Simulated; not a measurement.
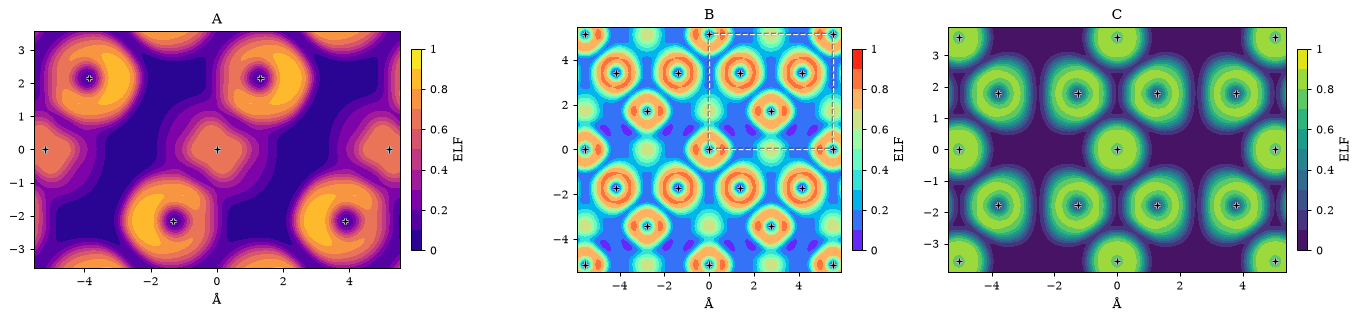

The electron localisation function of 3 systems, each on a plane through atoms (crosses mark nuclei in the plane).

Computed with DFT, PBE, plane-wave PAW, default files, scalar-relativistic, frozen cores.

System 1: PtSe₂, the (110) plane of the conventional cell. Space group P-3m1; computed pressure about 3 GPa in this cell.

```yaml
crystal:
  lattice:
    - [3.72780, 0.00000, 0.00000]
    - [-1.86390, 3.22837, 0.00000]
    - [0.00000, 0.00000, 5.18224]
  atoms:
    - { symbol: Pt, position: [0.00000, 0.00000, 0.00000] }
    - { symbol: Se, position: [0.33333, 0.66667, 0.25374] }
    - { symbol: Se, position: [0.66667, 0.33333, 0.74626] }
```

System 2: HfO₂, the (101) plane of the conventional cell. Space group Fm-3m; computed pressure about 8 GPa in this cell.

```cif
data_structure
_symmetry_space_group_name_H-M 'P 1'
_symmetry_Int_Tables_number 1
_cell_length_a 5.0459
_cell_length_b 5.0459
_cell_length_c 5.0459
_cell_angle_alpha 90.000
_cell_angle_beta 90.000
_cell_angle_gamma 90.000
_cell_volume 128.47
loop_
_atom_site_label
_atom_site_type_symbol
_atom_site_fract_x
_atom_site_fract_y
_atom_site_fract_z
_atom_site_occupancy
Hf1 Hf 0.00000 0.00000 0.00000 1
Hf2 Hf 0.50000 0.50000 0.00000 1
Hf3 Hf 0.50000 0.00000 0.50000 1
Hf4 Hf 0.00000 0.50000 0.50000 1
O1 O 0.25000 0.25000 0.25000 1
O2 O 0.75000 0.75000 0.25000 1
O3 O 0.75000 0.25000 0.75000 1
O4 O 0.25000 0.75000 0.75000 1
O5 O 0.75000 0.25000 0.25000 1
O6 O 0.25000 0.75000 0.25000 1
O7 O 0.25000 0.25000 0.75000 1
O8 O 0.75000 0.75000 0.75000 1
```

System 3: NbN, the (110) plane of the conventional cell. Space group P6₃/mmc; computed pressure about 5 GPa in this cell; the program warned that a starting moment wasn't kept; spin-polarised, but the moments vanished.

```xyz
4
Lattice="2.9670 0.0000 0.0000 -1.4835 2.5695 0.0000 0.0000 0.0000 5.5380" Properties=species:S:1:pos:R:3 pbc="T T T"
Nb    0.0000    1.7130    1.3845
Nb    1.4835    0.8565    4.1535
N     0.0000    0.0000    0.0000
N     0.0000    0.0000    2.7690
```

Q: Match each panel to its system.

A: Panel A is system 1, PtSe₂: the plane holds Pt and Se. Pt–Se (2.52 Å): the ELF is about 0.50 at the midpoint. Panel B is system 3, NbN: the plane holds Nb and N. Nb–N (2.20 Å): the ELF peaks at about 0.80 in the valence shell of N, 0.7 Å from its nucleus, and drops to about 0.20 between the two atoms; no localised pair shows between them. Panel C is system 2, HfO₂: the plane holds Hf and O. Hf–O (2.18 Å): the ELF peaks at about 0.85 in the valence shell of O, 0.6 Å from its nucleus, and drops to about 0.15 between the two atoms: no localised pair shows between them.

Run times: 3 timed runs behind this (inputs of 3 to 4 atoms) took 7.5 s to 1.8 min of wall time each, on one thread of Intel Xeon at 2.5 GHz (Skylake/Cascade Lake). Launch command: `dft run input.yaml --threads 1 --pin off --max-ram 3072MiB --backend cpu --events-out ev --progress --plain --runs-dir out`. The hosts were shared, so the times are rough. The program was a development build.
